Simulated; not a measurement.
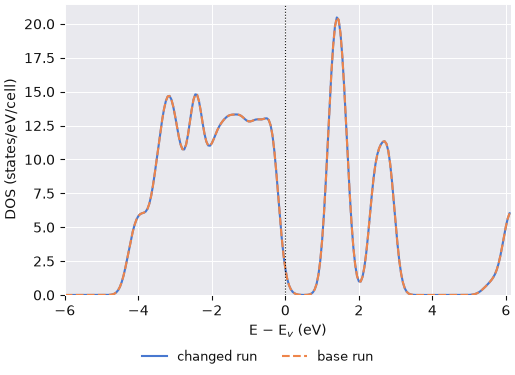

Densities of states of two runs on TiI₄, space group C2/c (No. 15), 10 atoms in the cell, each from its own valence-band top, built from the levels of each run's k mesh with Gaussians 0.4 eV wide, which blur the band edges.

Base run: DFT with r2SCAN, PAW plane waves, no spin polarisation, 3×3×3 k mesh, 500 eV cutoff.

The second run changes scf.mixing.preconditioner from the default to kerker_dos and scf.initial_density.chi_scale from the default to 0.1.

**What do the changes do to the electronic structure?**

Almost nothing at this scale: the two curves lie nearly on top of each other. Both runs have a gap of 1.14 eV on their mesh. The free energy is unchanged within 0.1 meV an atom.

On the base run: Spin-orbit coupling is left out, which matters for I.

Time and hardware: of two timed runs behind this (inputs of 10 atoms), the shorter needed 32 s of wall time and the longer 54 s, on one thread of Intel Xeon 6975P-C (Granite Rapids). The hosts were shared, and the program was a development build.
